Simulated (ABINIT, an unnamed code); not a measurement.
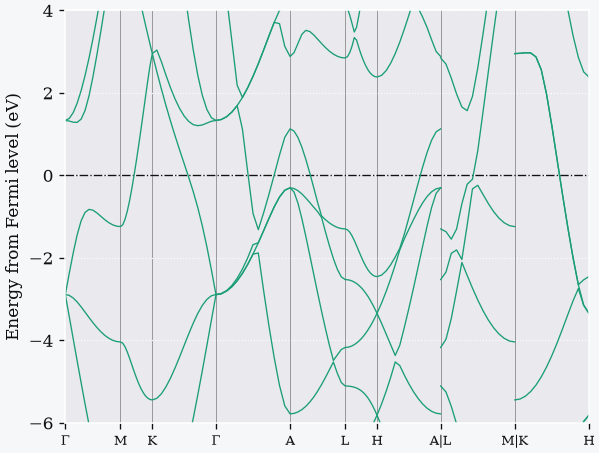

Band structure. Energies are counted from the Fermi level.

> Which system does the plot belong to?
A. rocksalt YN, space group Fm-3m (No. 225), 2 atoms in the primitive cell (cubic a = 4.877 Å); r2SCAN
B. HfS3, space group P2_1/m, 8 atoms in the cell (a = 5.13 Å, b = 3.60 Å, c = 9.17 Å, α = 90.00°, β = 97.56°, γ = 90.00°); PBEsol
C. Si, space group P6/mmm, 2 atoms in the cell (a = 4.121 Å, c = 2.655 Å (hexagonal axes)); BLYP

C. A metal: 2 bands cross the Fermi level along this path. Bands cross the Fermi level on M–K, K–Γ, Γ–A, A–L, H–A, L–M and K–H, and not on Γ–M and L–H. At A the nearest levels lie 0.30 eV below and 1.13 eV above the Fermi level. A hexagonal (primitive) lattice: the path Γ–M–K–Γ–A–L–H–A|L–M|K–H runs through the special points of its Brillouin zone.

Level of theory: BLYP, unnamed-code PAW, no spin polarisation, no spin-orbit coupling, 8×8×10 k mesh, 420 eV cutoff, Fermi-Dirac smearing of 0.05 eV; code unnamed.

The PAW data sets were made with another functional. The cell is at 4 GPa in this functional. The cell was built by a generator and needn't be a form met in nature.

Wall-clock times: BLYP band structure in the unnamed code (2 atoms), 1.6 s on 2 threads of Arm Neoverse V1; r2SCAN band structure in the unnamed code (2 atoms), 2.9 s on 2 threads of Arm Neoverse V2. The hosts were shared with other jobs. The unnamed code was a development build.
